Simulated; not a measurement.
Li5NbO5

```cif
data_structure
_symmetry_space_group_name_H-M 'P 1'
_symmetry_Int_Tables_number 1
_cell_length_a 9.6485
_cell_length_b 4.0080
_cell_length_c 5.7768
_cell_angle_alpha 90.000
_cell_angle_beta 108.748
_cell_angle_gamma 90.000
_cell_volume 211.54
loop_
_atom_site_label
_atom_site_type_symbol
_atom_site_fract_x
_atom_site_fract_y
_atom_site_fract_z
_atom_site_occupancy
Li1 Li 0.21117 0.50000 0.34325 1
Li2 Li 0.71117 0.00000 0.34325 1
Li3 Li 0.19058 0.50000 0.86211 1
Li4 Li 0.69058 0.00000 0.86211 1
Li5 Li 0.00000 0.00000 0.50000 1
Li6 Li 0.50000 0.50000 0.50000 1
Li7 Li 0.30942 0.00000 0.13789 1
Li8 Li 0.80942 0.50000 0.13789 1
Li9 Li 0.28883 0.00000 0.65675 1
Li10 Li 0.78883 0.50000 0.65675 1
Nb1 Nb 0.00000 0.00000 0.00000 1
Nb2 Nb 0.50000 0.50000 0.00000 1
O1 O 0.35361 0.50000 0.17383 1
O2 O 0.85361 0.00000 0.17383 1
O3 O 0.34234 0.50000 0.68178 1
O4 O 0.84234 0.00000 0.68178 1
O5 O 0.00000 0.50000 0.00000 1
O6 O 0.50000 0.00000 0.00000 1
O7 O 0.15766 0.00000 0.31822 1
O8 O 0.65766 0.50000 0.31822 1
O9 O 0.14639 0.00000 0.82617 1
O10 O 0.64639 0.50000 0.82617 1
```

Space group C2/m; a cell that goes back to a database of computed crystals (as listed there, or changed since), not necessarily the ambient phase.

Theory: DFT PBEsol, scalar-relativistic, plane waves, PAW.

The density is the valence pseudo-density of a PAW calculation; it isn't the true density close to the nuclei.

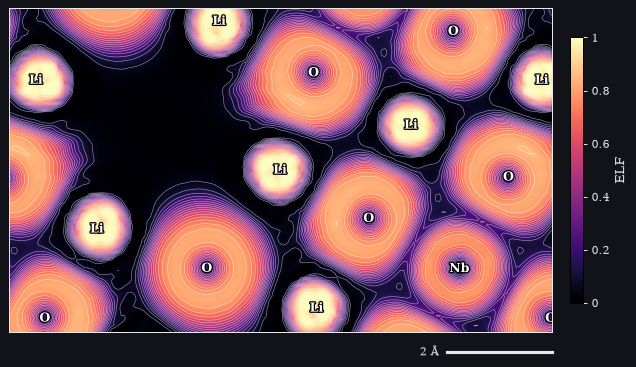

Figure 1. Electron localisation function on the (010) plane of the conventional cell.

> Read the bonding off the picture.

- The plane passes through Li, Nb and O nuclei.
- Li–O (1.93 Å): the ELF peaks at about 0.85 in the valence shell of O, 0.6 Å from its nucleus, and falls to about 0 next to Li; an ionic contact with no shared pair.
- Nb–O (1.98 Å): the ELF peaks at about 0.80 in the valence shell of O, 0.6 Å from its nucleus, and drops to about 0.25 between the two atoms: no localised pair shows between them.
- Li–O (1.97 Å): the ELF peaks at about 0.85 in the valence shell of O, 0.6 Å from its nucleus, and falls to about 0.05 next to Li; a closed-shell, largely ionic contact.
- Li–O (2.05 Å): the ELF peaks at about 0.80 in the valence shell of O, 0.6 Å from its nucleus, and falls to about 0 next to Li: a closed-shell, largely ionic contact.
- Li–O (2.11 Å): the ELF peaks at about 0.85 in the valence shell of O, 0.6 Å from its nucleus, and falls to about 0 next to Li; an ionic contact with no shared pair.
- The features right at Li and Nb lie inside the PAW spheres, where the map follows smoothed inner orbitals and isn't to be read closely.

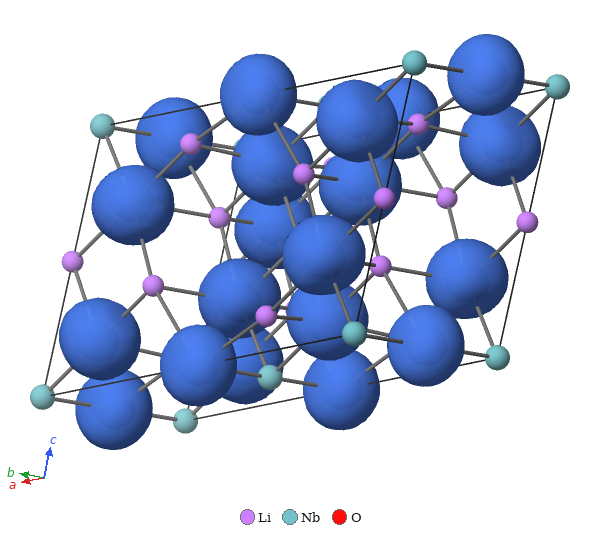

Figure 2. Isosurface of the electron localisation function at 0.75 (blue), seen at an oblique angle. Core shells and regions of very low density are left out. Sticks mark near contacts.

> Identify the bonds, lone pairs and shells in this picture.

At this value the surface marks out ten regions wrapped around O (the valence shell of each), counted in one cell of 22 atoms. Any copies at cell faces, edges or corners count once. Profiles from the grid: Nb–O (1.97 Å): the ELF peaks at about 0.80 in the valence shell of O, 0.6 Å from its nucleus, and drops to about 0.25 between the two atoms (no shared electron pair shows on this line).

> Does the calculation give a band gap?

It is gapped, with a Kohn–Sham gap of 3.2 eV on the k-point mesh, an upper bound to the gap of this method.

Timing: a run of the PBEsol cell relaxation behind this (11 atoms in its input) took 69 s on 2 threads of Arm Neoverse V1, with a peak memory of 0.5 GiB. Launch command: `dft run input.yaml --threads 2 --pin off --max-ram 5120MiB --backend cpu --events-out ev --progress --plain --runs-dir out`. The host was shared, and the program was a development build.
